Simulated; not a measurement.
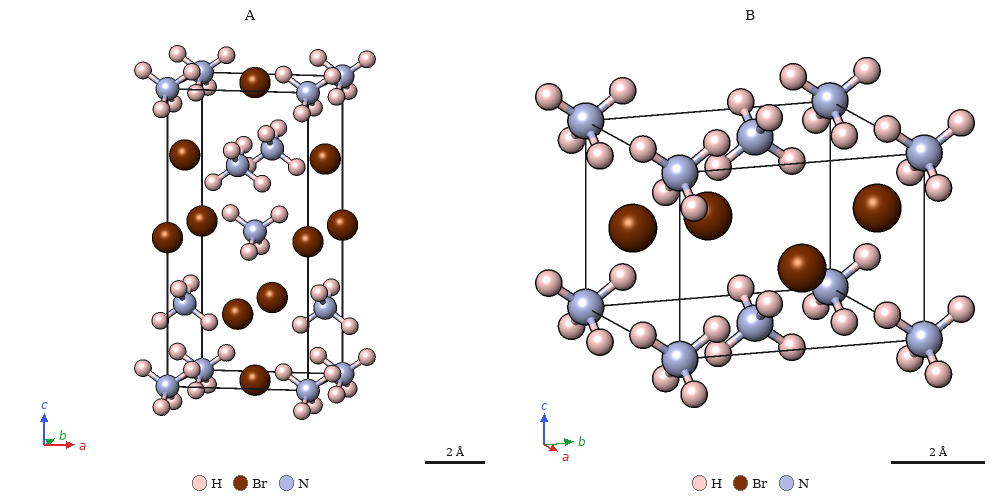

Two structures of H4BrN, each relaxed to rest (conventional cells in solid outline, small ones repeated, not to one scale). Method: DFT PBEsol, scalar-relativistic, plane waves, PAW, without spin polarisation.

Question: Which two forms are compared?

Answer: A: 24 atoms a cell on a body-centred tetragonal lattice, I4_1/amd. B: 12 atoms a cell on a primitive tetragonal lattice, P4/nmm.

Question: Which is the more stable form at this level of theory?

Answer: B is lower, by 50 meV/atom at this level of theory (energies at zero smearing). Volumes: A 10.3, B 11.1 Å³/atom.

One or both may be structure types tried for this composition rather than known phases.

Of two timed runs behind this (PBEsol cell relaxation), the shorter needed 37 s of wall time and the longer 61 s, on one thread of Arm Neoverse V1 or Arm Neoverse V2. Shared hosts; development build.
